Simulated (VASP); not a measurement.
# Al₃Cu₂: 7 runs along one coordinate

System: Al₃Cu₂ (P-3m1, 5 atoms in the cell).
Method: Kohn-Sham DFT of a periodic cell, PBEsol, VASP PAW PBE potentials, recommended, no spin polarisation (VASP 6.6.1).

The 7 runs differ only in the geometry, by an even scaling of the cell at fixed fractional positions. The structure derives from a Materials Project entry.

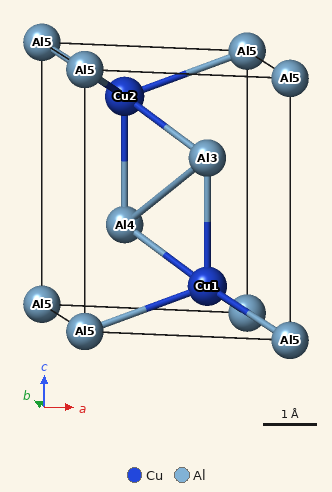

Figure 1. The structure of run 4 (ball-and-stick view of the cell of the calculation, seen slightly off an axis; atoms are numbered from 1 in the order of the input). An atom can appear more than once, as a periodic image.

**INCAR of run 4**
```
ALGO = Normal
EDIFF = 1E-7
ENCUT = 520
GGA = PS
ISIF = 2
ISMEAR = -1
KPAR = 2
LASPH = True
LCHARG = False
LREAL = False
LWAVE = False
NBANDS = 24
NELM = 60
PREC = Accurate
SIGMA = 0.05
```

**KPOINTS of run 4**
```
k-points
0
Gamma
  8 8 6
```

**POSCAR of run 4**
```
Al3Cu2
1.0
    4.0919516368      0.0000000000      0.0000000000
   -2.0459758184      3.5437340685      0.0000000000
    0.0000000000      0.0000000000      4.9927787000
Cu Al
2 3
Direct
    0.6666666667      0.3333333333      0.1604878700
    0.3333333333      0.6666666667      0.8395121300
    0.6666666667      0.3333333333      0.6500746500
    0.3333333333      0.6666666667      0.3499253500
    0.0000000000      0.0000000000      0.0000000000
```

Command:
```bash
cat potpaw_PBE.64/Cu/POTCAR potpaw_PBE.64/Al/POTCAR > POTCAR
mpirun -np 2 vasp_std > vasp.out
```

Lattice vectors (Å) and fractional positions of run 4:
```
   4.091952    0.000000    0.000000
  -2.045976    3.543734    0.000000
   0.000000    0.000000    4.992779
Cu  0.666667  0.333333  0.160488
Cu  0.333333  0.666667  0.839512
Al  0.666667  0.333333  0.650075
Al  0.333333  0.666667  0.349925
Al  0.000000  0.000000  0.000000
```

Run 5 differs from it as follows:
```diff
-    4.0919516368      0.0000000000      0.0000000000
-   -2.0459758184      3.5437340685      0.0000000000
-    0.0000000000      0.0000000000      4.9927787000
+    4.1190514440      0.0000000000      0.0000000000
+   -2.0595257220      3.5672031900      0.0000000000
+    0.0000000000      0.0000000000      5.0258444232
```

**Results, with one run withheld**

```tsv
run	volume per atom (Å³)	free energy per atom, from the lowest run given (meV)	pressure (GPa)
1	13.611	23.77	8.64
2	13.901	10.86	5.60
3	14.190	3.12	2.89
4	14.480	0.00	0.48
5	14.769	?	?
6	15.059	5.68	−3.61
7	15.349	13.64	−5.31
```

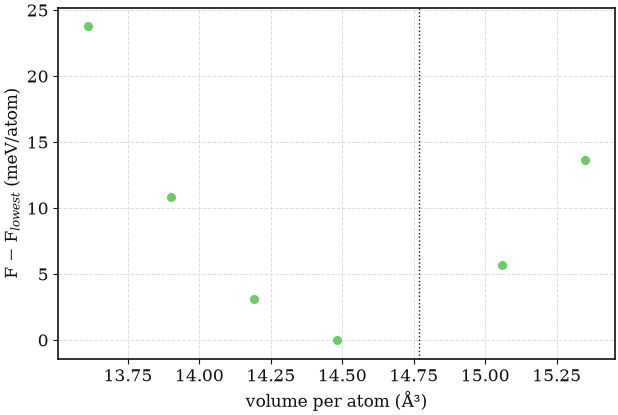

Figure 2. Free energy per atom of the runs given; the dotted line marks run 5.

Fit the runs given and predict run 5.

A cubic polynomial in V^(−2/3) (the Birch–Murnaghan form), fitted to the 6 runs given, misses them by at most 0.01 meV per atom. With x = V^(−2/3) − 0.16887 Å⁻², it reads F = 0.35924 + 877.96 x + 4.0651e+05 x² + 8.4942e+05 x³ (meV per atom). At run 5 it gives 1.00 meV per atom, and the run itself gives 1.00. The slope of the fit gives a pressure −dF/dV of −1.60 GPa there, and the run prints −1.68 GPa. The two needn't agree exactly: the fit is approximate, and the printed stress carries an error of its own. The fit has its minimum at 14.550 Å³ per atom, where V d²F/dV² gives 111 GPa. Cell shape and fractional positions are held, so this is the stiffness under even scaling; the relaxed bulk modulus wasn't computed.

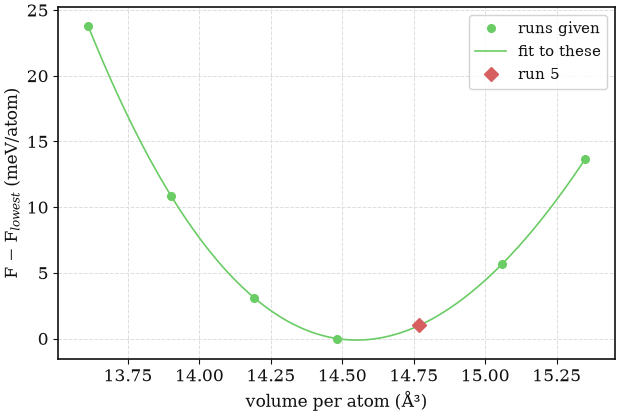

Figure 3. The fit and the withheld run.

**OSZICAR and lines of OUTCAR (run 5)**
```
N       E                     dE             d eps       ncg     rms          rms(c)
DAV:   1     0.171644418927E+03    0.17164E+03   -0.12135E+04  2408   0.146E+03
DAV:   2    -0.158300880199E+02   -0.18747E+03   -0.17438E+03  2408   0.284E+02
DAV:   3    -0.262481237744E+02   -0.10418E+02   -0.98640E+01  3160   0.902E+01
DAV:   4    -0.265476107894E+02   -0.29949E+00   -0.29914E+00  3416   0.128E+01
DAV:   5    -0.265534624372E+02   -0.58516E-02   -0.58504E-02  3488   0.168E+00    0.206E+01
DAV:   6    -0.296531456946E+02   -0.30997E+01   -0.85349E+01  2840   0.257E+02    0.166E+01
DAV:   7    -0.219977260764E+02    0.76554E+01   -0.23652E+01  2920   0.108E+02    0.328E+00
DAV:   8    -0.217553060295E+02    0.24242E+00   -0.23135E+00  3952   0.323E+01    0.171E+00
DAV:   9    -0.217171926030E+02    0.38113E-01   -0.20373E-01  3776   0.929E+00    0.360E-01
DAV:  10    -0.217188830250E+02   -0.16904E-02   -0.15201E-02  3624   0.337E+00    0.381E-01
DAV:  11    -0.217164536575E+02    0.24294E-02   -0.64056E-03  3120   0.235E+00    0.658E-02
DAV:  12    -0.217164866674E+02   -0.33010E-04   -0.42052E-04  2856   0.177E-01    0.241E-02
DAV:  13    -0.217164874298E+02   -0.76239E-06   -0.39492E-05  3968   0.139E-01    0.120E-02
DAV:  14    -0.217164853967E+02    0.20331E-05   -0.47803E-06  3760   0.525E-02    0.387E-03
DAV:  15    -0.217164850373E+02    0.35942E-06   -0.80188E-07  3776   0.195E-02    0.818E-04
DAV:  16    -0.217164849825E+02    0.54769E-07   -0.78677E-08  1672   0.675E-03
   1 F= -.21716485E+02 E0= -.21711970E+02  d E =-.903086E-02
[... from OUTCAR:]
  free energy    TOTEN  =       -21.71648498 eV
  energy without entropy =      -21.70745413  energy(sigma->0) =      -21.71196955
 E-fermi :   8.0604     XC(G=0): -10.9849     alpha+bet :-14.2655
  free  energy   TOTEN  =       -21.7164849825 eV
  energy  without entropy=      -21.7074541262  energy(sigma->0) =      -21.71196955
```

Wall time of the runs with 5 atoms in the input: PBEsol equation of state (6 runs), 42 to 50 s each; PBEsol single point, 46 s. They ran on 2 MPI ranks of Intel Xeon Platinum 8488C (Sapphire Rapids). This isn't a like-for-like benchmark. The hosts were shared, so the times are rough.
